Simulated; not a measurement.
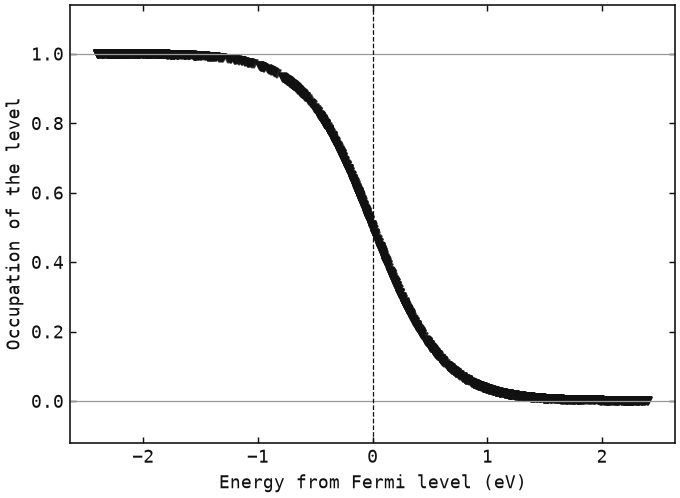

Occupations of the one-electron levels of the k mesh against their energy, from a run on BaMn₂As₂, space group I4/mmm (No. 139), 5 atoms in the cell, with the program.

Name the smearing function and its width.

Answer. Fermi-Dirac smearing with a width of 0.3 eV. The occupations stay between 0 and 1 and have long exponential tails; the slope at the Fermi level is 1/(4 × width).

Is that width safe?

Answer. It is wide: energies, forces and moments pick up smearing errors, and small gaps get partly filled, so it should be reduced or extrapolated to zero width.

Time and hardware: the run behind this (5 atoms in its input) took 80 s of wall time on one thread of Arm Neoverse V2. The host was shared, so the time is rough. The program was a development build.
